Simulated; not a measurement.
System: Ti.

The calculation's input:

```
crystal:
  lattice:
    - [2.9384580613, 0.0, 0.0]
    - [-1.4692290307, 2.544779329, 0.0]
    - [0.0, 0.0, 4.6506340139]
  atoms:
    - { symbol: Ti, position: [0.3333333333, 0.6666666667, 0.25] }
    - { symbol: Ti, position: [0.6666666667, 0.3333333333, 0.75] }
basis:
  ecutwfc: 420
kpoints:
  mp_grid: { grid: [24, 24, 14] }
hamiltonian:
  xc: pbe
scf:
  occupations: { method: gaussian, width: 0.15 }
output:
  forces: true
  stress: true
  eigenvalues: true
  write_density: true
  write_potential: true
  elf: true
  volumetric_format: npy
```

Command:

```sh
dft run input.yaml --threads 1 --pin off --max-ram 2560MiB --backend cpu --events-out ev --progress --plain --runs-dir out
```

Below, planes, directions and counts refer to the conventional cell (a = 2.94 Å, b = 2.94 Å, c = 4.65 Å, α = 90.00°, β = 90.00°, γ = 120.00°).

Space group P6₃/mmc; computed without spin polarisation.

All numbers below come from DFT PBE, scalar-relativistic, plane waves, PAW.

Q: Predict the valence pseudo-density and electron localisation function between the atoms.

A: Ti–Ti (2.94 Å): ρ is about 0.19 e/Å³ halfway; the ELF is about 0.25 at the midpoint; no localised pair shows between them.
The ELF has a maximum of about 0.75 in the space between the atoms, on no atom or two-centre bond.

Q: Does the calculation make it a metal, or give it a gap?

A: It has no gap at the Fermi level in this calculation.

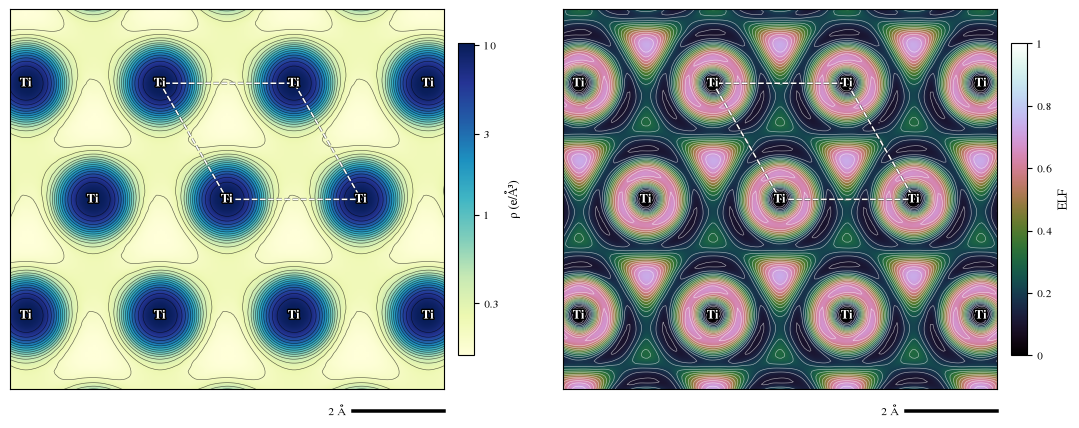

Computed valence pseudo-density and electron localisation function on the (001) plane of the conventional cell, in this order. 

A run of the PBE single point behind this (2 atoms in its input) took 17 s of wall time on one thread of Arm Neoverse V1, with a peak memory of 0.47 GiB. The host was shared with other jobs. The program was a development build.
